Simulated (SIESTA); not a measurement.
# MnSb (P6_3/mmc) in SIESTA: equation of state, part 2 of 2

SIESTA 5.4.2. The steps go on from the part before.

## 5. Single point, PBEsol, collinear spin, ferromagnetic start, 21.98 Å³/atom

Contents of MnSb.fdf:

```
SystemName                      MnSb
SystemLabel                     MnSb
NumberOfSpecies                 2
NumberOfAtoms                   4
%block ChemicalSpeciesLabel
  1  51 Sb
  2  25 Mn
%endblock ChemicalSpeciesLabel

LatticeConstant                 1.0 Ang
%block LatticeVectors
     4.1774842447     0.0000000000     0.0000000000
    -2.0887421223     3.6178074798     0.0000000000
     0.0000000000     0.0000000000     5.8182792613
%endblock LatticeVectors
AtomicCoordinatesFormat         Fractional
%block AtomicCoordinatesAndAtomicSpecies
     0.6666666667     0.3333333333     0.7500000000  1  Sb
     0.3333333333     0.6666666667     0.2500000000  1  Sb
     0.0000000000     0.0000000000     0.5000000000  2  Mn
     0.0000000000     0.0000000000     0.0000000000  2  Mn
%endblock AtomicCoordinatesAndAtomicSpecies

%block kgrid.MonkhorstPack
    7   0   0  0.0
    0   7   0  0.0
    0   0   5  0.0
%endblock kgrid.MonkhorstPack
XC.Functional                   GGA
XC.Authors                      PBEsol
PAO.BasisSize                   DZP
PAO.EnergyShift                 0.003 Ry
Mesh.Cutoff                     800 Ry
Spin                            polarized
%block DM.InitSpin
    1   0.000
    2   0.000
    3   4.000
    4   4.000
%endblock DM.InitSpin
OccupationFunction              FD
ElectronicTemperature           0.05 eV
MaxSCFIterations                200
SCF.MustConverge                false
SCF.Mixer.Method                Pulay
SCF.Mixer.Weight                0.1
SCF.Mixer.History               10
SCF.DM.Tolerance                5.0e-05
SCF.H.Tolerance                 1.0e-03 eV
WriteForces                     true
Charge.Mulliken                 end
%block PAO.Basis
  Sb 4
  n=5 0 2
    5.972 0.000
  n=5 1 2
    7.842 0.000
  n=4 2 2
    3.490 0.000
  n=5 2 1
    7.842
  Mn 5
  n=3 0 2
    2.738 0.000
  n=4 0 2
    7.595 0.000
  n=3 1 2
    3.070 0.000
  n=4 1 1
    7.595
  n=3 2 2
    5.098 0.000
%endblock PAO.Basis
```

Potentials or basis: PseudoDojo 0.4 standard (PBEsol files), DZP (energy shift 0.003 Ry; two zetas on semicore shells).

Started as:

```sh
$ siesta < MnSb.fdf > MnSb.out 2>&1
```

MnSb.out:

```text
Version         : 5.4.2

[... 6 lines left out ...]
 NOTE: Please see the manual for full details and compatibility measures.

reinit: Reading from standard input
reinit: Dumping input in INPUT_TMP.27305
************************** Dump of input data file ****************************
SystemName                      MnSb
SystemLabel                     MnSb
NumberOfSpecies                 2
NumberOfAtoms                   4
%block ChemicalSpeciesLabel
  1  51 Sb
  2  25 Mn
%endblock ChemicalSpeciesLabel
LatticeConstant                 1.0 Ang
%block LatticeVectors
     4.1774842447     0.0000000000     0.0000000000
    -2.0887421223     3.6178074798     0.0000000000
     0.0000000000     0.0000000000     5.8182792613
%endblock LatticeVectors
AtomicCoordinatesFormat         Fractional
%block AtomicCoordinatesAndAtomicSpecies
     0.6666666667     0.3333333333     0.7500000000  1  Sb
     0.3333333333     0.6666666667     0.2500000000  1  Sb
     0.0000000000     0.0000000000     0.5000000000  2  Mn
     0.0000000000     0.0000000000     0.0000000000  2  Mn
%endblock AtomicCoordinatesAndAtomicSpecies
%block kgrid.MonkhorstPack
[... 830 lines left out ...]

              0.964   0.976  -0.047  -0.057  -0.048  -0.057  -0.047

mulliken: Qtot =       33.456

mulliken: Spin DOWN

Species: Sb
Atom  Qatom  Qorb
               5s      5s      5py     5pz     5px     5py     5pz     5px
               4dxy    4dyz    4dz2    4dxz    4dx2-y2 4dxy    4dyz    4dz2
               4dxz    4dx2-y2 5dxy    5dyz    5dz2    5dxz    5dx2-y2
   1  8.000   0.779   0.054   0.656   0.726   0.656  -0.040  -0.088  -0.040
              0.980   0.981   0.979   0.981   0.980   0.023   0.021   0.025

              0.021   0.023   0.057   0.067   0.037   0.067   0.057
   2  8.000   0.779   0.054   0.656   0.726   0.656  -0.040  -0.088  -0.040
              0.980   0.981   0.979   0.981   0.980   0.023   0.021   0.025

              0.021   0.023   0.057   0.067   0.037   0.067   0.057

Species: Mn
Atom  Qatom  Qorb
               3s      3s      4s      4s      3py     3pz     3px     3py
               3pz     3px     4py     4pz     4px     3dxy    3dyz    3dz2
               3dxz    3dx2-y2 3dxy    3dyz    3dz2    3dxz    3dx2-y2
   3  5.272   0.955   0.019  -0.190   0.119   0.985   0.987   0.985   0.020
              0.021   0.020   0.123   0.141   0.123   0.193   0.250   0.322

              0.250   0.193  -0.037  -0.055  -0.062  -0.055  -0.037
   4  5.272   0.955   0.019  -0.190   0.119   0.985   0.987   0.985   0.020
              0.021   0.020   0.123   0.141   0.123   0.193   0.250   0.322

              0.250   0.193  -0.037  -0.055  -0.062  -0.055  -0.037

mulliken: Qtot =       26.544

Mulliken Atomic Populations:
Atom #   charge [q] valence [e]      Sz [e]  Species
     1    -0.651657   15.651657   -0.348521  Sb
     2    -0.651657   15.651657   -0.348521  Sb
     3     0.651657   14.348343    3.804788  Mn
     4     0.651657   14.348343    3.804788  Mn
 Total     0.000000                6.912534

Job completed
```

Run time: 2.7 min. Hardware: 1 thread of Arm Neoverse V1, shared host; peak memory 0.45 GiB.

What came out:

| Quantity | Value |
| --- | --- |
| Free energy | -10859.4475 eV |
| Pressure | -6.8 GPa |
| Band gap on the k mesh | none (metal or under the smearing width) |
| Net moment | 6.91 μB per cell |
| Site moments | Sb -0.35; Mn +3.80 μB |

Caveat: short orbitals over semicore shells can move pressures by several GPa; the basis of atomic orbitals isn't converged, which shifts pressures, moduli and gaps; only a ferromagnetic start was run, and an antiferromagnetic order may lie lower in energy.

## 6. Single point, PBEsol, collinear spin, ferromagnetic start, 22.41 Å³/atom

MnSb.fdf: that of step 5 with these lines changed.

```diff
@@ -11,5 +11,5 @@
 %block LatticeVectors
-     4.1774842447     0.0000000000     0.0000000000
-    -2.0887421223     3.6178074798     0.0000000000
-     0.0000000000     0.0000000000     5.8182792613
+     4.2046115259     0.0000000000     0.0000000000
+    -2.1023057629     3.6413003944     0.0000000000
+     0.0000000000     0.0000000000     5.8560613541
 %endblock LatticeVectors
```

Potentials or basis: PseudoDojo 0.4 standard (PBEsol files), DZP (energy shift 0.003 Ry; two zetas on semicore shells).

Started as:

```sh
$ siesta MnSb.fdf > MnSb.out 2>&1
```

Run time: 2.7 min. Hardware: 1 thread of Arm Neoverse V1, shared host; peak memory 0.45 GiB.

Results (log left out):

```
Free energy            : -10859.3706 eV
Pressure               : -7.5 GPa
Band gap on the k mesh : none (metal or under the smearing width)
Net moment             : 7.03 μB per cell
Site moments           : Sb -0.35; Mn +3.87 μB
```

Caveat: short orbitals over semicore shells can move pressures by several GPa; the basis of atomic orbitals isn't converged, which shifts pressures, moduli and gaps; only a ferromagnetic start was run, and an antiferromagnetic order may lie lower in energy.

## 7. Single point, PBEsol, collinear spin, ferromagnetic start, 22.85 Å³/atom

MnSb.fdf: that of step 6 with these lines changed.

```diff
@@ -11,5 +11,5 @@
 %block LatticeVectors
-     4.2046115259     0.0000000000     0.0000000000
-    -2.1023057629     3.6413003944     0.0000000000
-     0.0000000000     0.0000000000     5.8560613541
+     4.2313932131     0.0000000000     0.0000000000
+    -2.1156966065     3.6644940159     0.0000000000
+     0.0000000000     0.0000000000     5.8933621136
 %endblock LatticeVectors
```

Started as:

```sh
$ siesta < MnSb.fdf > MnSb.out 2>&1
```

Wall time 2.8 min (1 thread of Arm Neoverse V1, shared host); peak memory 0.46 GiB.

It converged, with:

```yaml
Free_energy: -10859.2855 eV
Pressure: -8.3 GPa
Band_gap_on_the_k_mesh: none (metal or under the smearing width)
Net_moment: 7.13 μB per cell
Site_moments: Sb -0.36; Mn +3.92 μB
```

Caveat: short orbitals over semicore shells can move pressures by several GPa; the basis of atomic orbitals isn't converged, which shifts pressures, moduli and gaps; only a ferromagnetic start was run, and an antiferromagnetic order may lie lower in energy.

## 8. Equation of state, PBEsol, collinear spin, ferromagnetic start

This step only gathers the single runs of the series.

Results:

```
Equilibrium volume                        : 19.51 Å³/atom (rough: see the caveat)
Bulk modulus at fixed shape and positions : 77 GPa (rough)
```

Energy against volume, from the lowest point:
| volume (Å³/atom) | energy (meV/atom) |
| --- | --- |
| 20.259 | 0.00 |
| 20.690 | 8.82 |
| 21.121 | 20.86 |
| 21.552 | 35.78 |
| 21.983 | 52.95 |
| 22.414 | 72.17 |
| 22.845 | 93.44 |

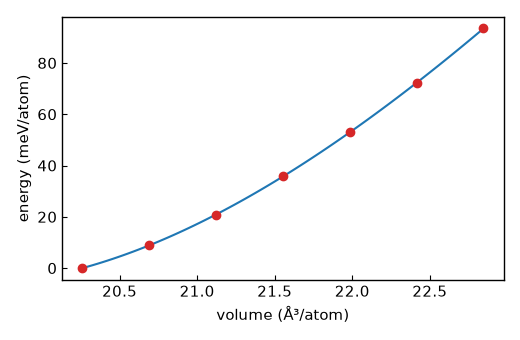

The points and the Birch-Murnaghan fit.

Caveat: the minimum lies outside the volumes run; short orbitals over semicore shells can move pressures by several GPa; the cell was scaled at fixed shape and fractional positions, which overstates the stiffness of a crystal with free parameters, most of all of layers and chains; the basis of atomic orbitals isn't converged, which shifts pressures, moduli and gaps. The run has no spin-orbit coupling, so splittings on Sb are missing.
